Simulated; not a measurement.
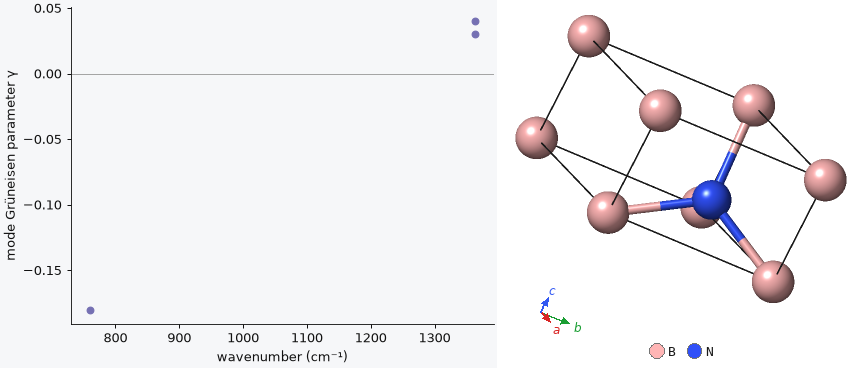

The plot gives the computed mode Grüneisen parameters against frequency for BN, space group Fmm2 (No. 42). The cell is drawn beside the plot.

The given structure:
```xyz
2
Lattice="0.0000 3.5696 2.1678 1.2524 0.0000 2.1678 1.2524 3.5696 0.0000" Properties=species:S:1:pos:R:3 pbc="T T T"
B     1.2524    3.5696    0.0003
N     1.2524    3.5696    2.8903
```

Computed with an electronic-structure code: mode Grüneisen parameters, minus d ln(frequency) over d ln(volume), from cells at 0.98 and 1.02 times the rest volume with shape and atoms relaxed, modes matched by rank; plane waves with PAW datasets, Γ-centred k mesh. Level: PBEsol, no spin polarisation.

- wave cutoff: 420 eV
- k mesh: 12×12×12
- occupations: fixed
- phonon method: linear response
- q mesh: 1×1×1

### What range do the mode Grüneisen parameters cover, and does any mode soften under pressure?

They run from −0.18 to 0.04; 1 of the 3 modes have negative values and soften under compression.

The computed values:

| at | frequency (cm⁻¹) | γ |
| --- | --- | --- |
| (0 0 0) | 759.7 | −0.18 |
| (0 0 0) | 1362.8 | 0.03 |
| (0 0 0) | 1363.0 | 0.04 |

Cost: 5 of the runs behind this needed 50 s to 4.8 min of wall time each (median 1.9 min), on one thread of Intel Xeon Platinum 8259CL (Skylake/Cascade Lake) or Intel Xeon at 2.5 GHz (Skylake/Cascade Lake). The hosts were shared with other jobs. The program was a development build.
